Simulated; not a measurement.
# MnS: what the fields show

```
Mn S
1.0
     3.70816    0.00000    0.00000
    -1.85408    3.21136    0.00000
     0.00000    0.00000    9.03005
Mn S
3 3
Direct
  0.00000 0.00000 0.00000
  0.66667 0.33333 0.33333
  0.33333 0.66667 0.66667
  0.33333 0.66667 0.16667
  0.00000 0.00000 0.50000
  0.66667 0.33333 0.83333
```

Space group R-3m; a cell that goes back to a database of computed crystals (as listed there, or changed since), not necessarily the ambient phase; computed pressure about −4 GPa in this cell; spin-polarised.

Level of theory: Kohn-Sham DFT of a periodic cell, PBE, built-in PAW.

Core electrons are frozen (PAW), and the valence fields are smoothed inside the atomic spheres.

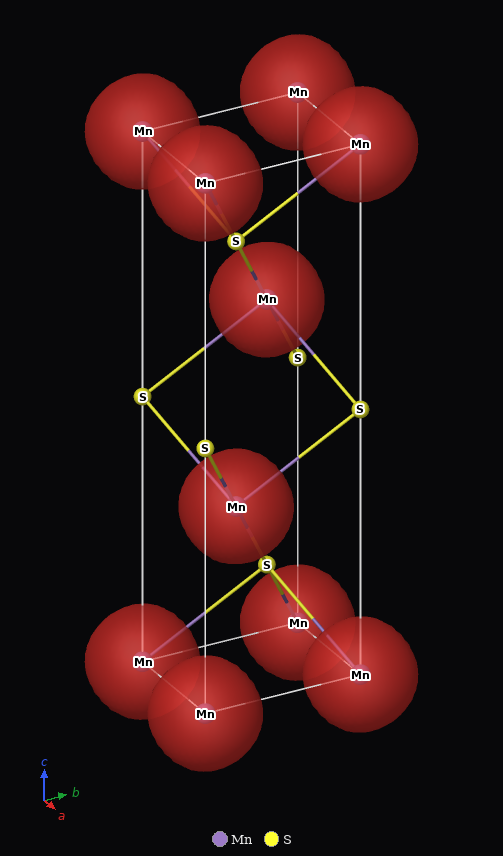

Figure 1. Isosurface of the spin density (up minus down) at +0.2 e/Å³ (red), seen slightly off an axis. Sticks mark near contacts.

Q: Where is the spin, and how is it ordered?

A: The largest spin moments sit on Mn: +4.2 μB (×3) in one cell of 6 atoms, with smaller moments on S (up to +0.15 μB): parallel main moments, as they must be, since the calculation's own cell holds one magnetic site. The cell of the calculation (2 atoms) carries 4.7 μB of net spin moment.

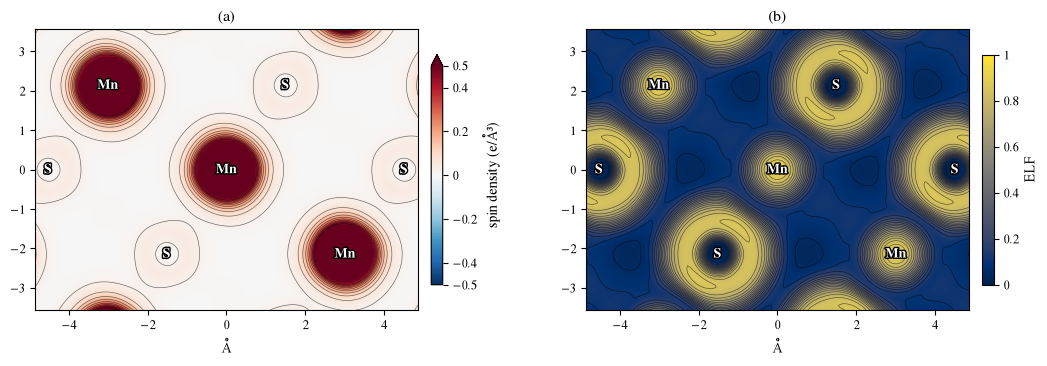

Figure 2. (a) spin density (up minus down); (b) ELF on the (110) plane of the conventional cell.

Q: Describe what can be read from this map.

A:
- The section cuts through Mn and S sites.
- Mn–S (2.62 Å): the ELF peaks at about 0.85 in the valence shell of S, 0.8 Å from its nucleus, and is about 0.40 at the midpoint.
- The features right at Mn lie inside the PAW spheres, where the map follows smoothed inner orbitals and isn't to be read closely.

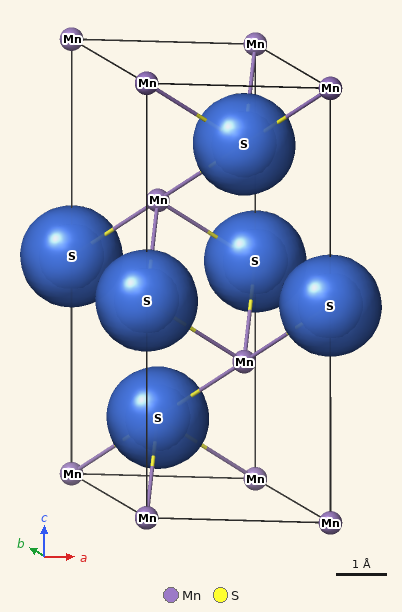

Figure 3. Isosurface of the ELF at 0.8 (blue), seen slightly off an axis. Core shells and regions of very low density are left out. Sticks mark near contacts.

Q: Describe the localisation domains.

A: At this value the surface marks out three regions wrapped around S (the valence shell of each), counted in one cell of 6 atoms. Any copies at cell faces, edges or corners count once.

Q: Metal or insulator at this level of theory?

A: It has no gap at the Fermi level in this calculation; for some compounds with open d or f shells that is a failure of the functional, or of the magnetic order tried, and not a property.

Time and hardware: the PBE single point behind this (2 atoms in its input) took 4.1 s (wall time) on 2 threads of Arm Neoverse V2, with a peak memory of 0.38 GiB. The command was `dft run input.yaml --threads 2 --pin off --max-ram 5120MiB --backend cpu --events-out ev --progress --plain --runs-dir out`. The host was shared with other jobs. The program was a development build.
